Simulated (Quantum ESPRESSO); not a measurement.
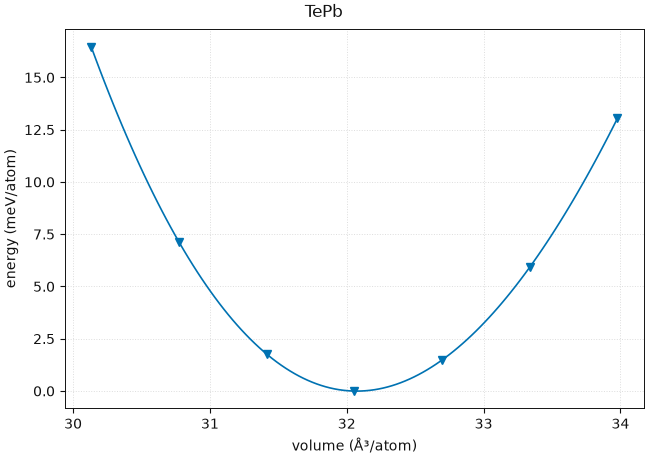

The plot gives the computed energy against volume for TePb, space group Pm-3m (No. 221).

Starting cell:
```cif
data_structure
_symmetry_space_group_name_H-M 'P 1'
_symmetry_Int_Tables_number 1
_cell_length_a 4.0023
_cell_length_b 4.0023
_cell_length_c 4.0023
_cell_angle_alpha 90.000
_cell_angle_beta 90.000
_cell_angle_gamma 90.000
_cell_volume 64.11
loop_
_atom_site_label
_atom_site_type_symbol
_atom_site_fract_x
_atom_site_fract_y
_atom_site_fract_z
_atom_site_occupancy
Pb1 Pb 0.00000 0.00000 0.00000 1
Te1 Te 0.50000 0.50000 0.50000 1
```

How it was computed, with Quantum ESPRESSO 7.5: plane-wave DFT, no spin polarisation; energies at scaled volumes of the given cell, shape and fractions fixed, counted from the fit's minimum, third-order Birch-Murnaghan fit. Level: PBE.

- k mesh: 7×7×7
- occupations: Fermi–Dirac
- smearing width: 0.05 eV
- potentials: PseudoDojo 0.4.1 SR PBE standard
- wave cutoff: 1088 eV
- density cutoff: 4354 eV

This calculation gives: equilibrium volume 32.07 Å³/atom and bulk modulus 40.6 GPa.

Now the level changes from PBE to rev-vdW-DF2. The second calculation uses k mesh 7×7×7. How do these quantities change?

The equilibrium volume falls from 32.07 to 31.46 Å³/atom (−1.9 %) and the bulk modulus rises from 40.6 to 43.1 GPa (+6.2 %).

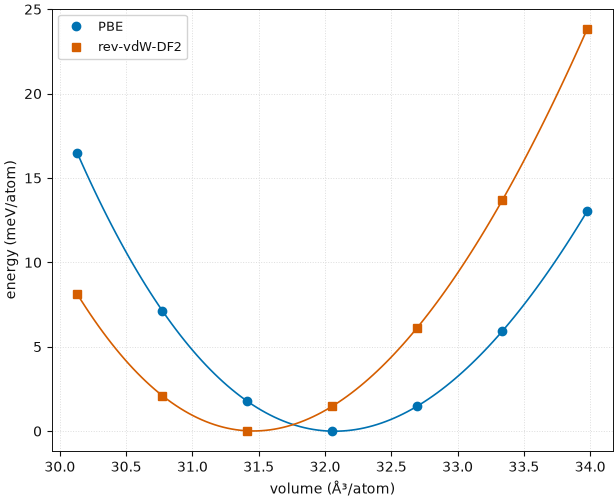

The two results together.

For PBE, limits of the calculation: spin-orbit coupling left out, heavy elements.

For rev-vdW-DF2, limits of the calculation: potentials made for another functional; spin-orbit coupling left out, heavy elements.

V0 and the bulk modulus come from third-order Birch–Murnaghan fits.

Wall time of the runs with 2 atoms in the input: PBE single point (7 runs), 31 to 34 s each; rev-vdW-DF2 single point (7 runs), 91 to 99 s each; PBE equation of state, 3.9 min; rev-vdW-DF2 equation of state, 11 min. They ran on one thread of Arm Neoverse V1. Launch command: `OMP_NUM_THREADS=1 pw.x -in pw.in > pw.out`. The times give a sense of scale, and aren't a controlled comparison. The hosts were shared with other jobs, which can slow a run.
